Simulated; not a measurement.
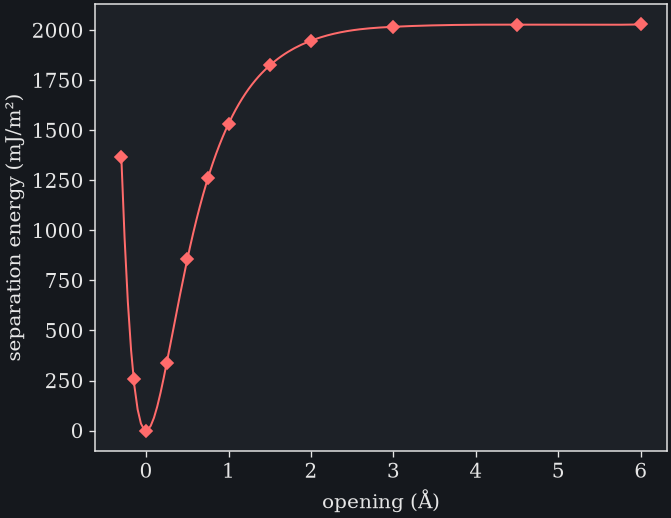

The picture above shows the separation energy against opening for Hf₃N₄, space group R-3m (No. 166).

Starting cell:
```
CELL_PARAMETERS angstrom
-3.38455 0.00000 0.00000
-1.69227 -2.93110 0.00000
-1.69227 -0.97703 16.63105
ATOMIC_POSITIONS crystal
Hf 0.38886 0.38886 0.58342
Hf 0.88886 0.88886 0.08342
Hf 0.11114 0.11114 0.41658
Hf 0.61114 0.61114 0.91658
Hf 0.00000 0.00000 0.75000
Hf 0.50000 0.50000 0.25000
N 0.18916 0.18916 0.18251
N 0.68916 0.68916 0.68251
N 0.06619 0.06619 0.55143
N 0.56619 0.56619 0.05143
N 0.43381 0.43381 0.44857
N 0.93381 0.93381 0.94857
N 0.31084 0.31084 0.81749
N 0.81084 0.81084 0.31749
```

How it was computed, with an electronic-structure code: rigid opening of a crystal across a plane by lengthening cell vector c along the normal, one cut a cell, unrelaxed, by plane-wave density functional theory with PAW datasets, free energies less that of the undisturbed cell; scalar-relativistic. Level: PBEsol, no spin polarisation.

- wave cutoff: 420 eV
- k mesh: 9×9×2
- occupations: Gaussian
- smearing width: 0.05 eV
- k shift: (0, 0, 0) (mesh steps)
- start: relaxed
- height of the cut: 0 (fraction of cell vector c)

From this curve and the settings, what does the calculation give for the traction and gap on the k mesh at the same points?

The traction goes from −118 GPa at opening −0.30 Å to 0 GPa at 6.00 Å, not monotonically, with a high of 21 GPa at 0.25 Å. The gap on the k mesh stays open and runs from 1.140 eV at opening −0.30 Å to 1.566 eV at 6.00 Å, with its least value, 1.039 eV, at 0.25 Å.

```json
{"opening (Å)": "-0.30", "traction (GPa)": "-118", "gap on the k mesh (eV)": "1.140"}
{"opening (Å)": "-0.15", "traction (GPa)": "-39", "gap on the k mesh (eV)": "1.093"}
{"opening (Å)": "0.00", "traction (GPa)": "0", "gap on the k mesh (eV)": "1.045"}
{"opening (Å)": "0.25", "traction (GPa)": "21", "gap on the k mesh (eV)": "1.039"}
{"opening (Å)": "0.50", "traction (GPa)": "19", "gap on the k mesh (eV)": "1.162"}
{"opening (Å)": "0.75", "traction (GPa)": "13", "gap on the k mesh (eV)": "1.310"}
{"opening (Å)": "1.00", "traction (GPa)": "9", "gap on the k mesh (eV)": "1.406"}
{"opening (Å)": "1.50", "traction (GPa)": "4", "gap on the k mesh (eV)": "1.493"}
{"opening (Å)": "2.00", "traction (GPa)": "2", "gap on the k mesh (eV)": "1.529"}
{"opening (Å)": "3.00", "traction (GPa)": "0", "gap on the k mesh (eV)": "1.556"}
{"opening (Å)": "4.50", "traction (GPa)": "0", "gap on the k mesh (eV)": "1.565"}
{"opening (Å)": "6.00", "traction (GPa)": "0", "gap on the k mesh (eV)": "1.566"}
```

Limits of the calculation: odd k mesh can miss points on the zone edge.

Timing: 12 of the runs behind this (PBEsol single point; inputs of 14 atoms) needed 50 to 82 s of wall time each (median 66 s), on 2 threads of Intel Xeon at 2.5 GHz (Skylake/Cascade Lake). Launch command: `dft run input.yaml --threads 2 --pin off --max-ram 5120MiB --backend cpu --events-out ev --progress --plain --runs-dir out`. The hosts were shared, and the program was a development build.
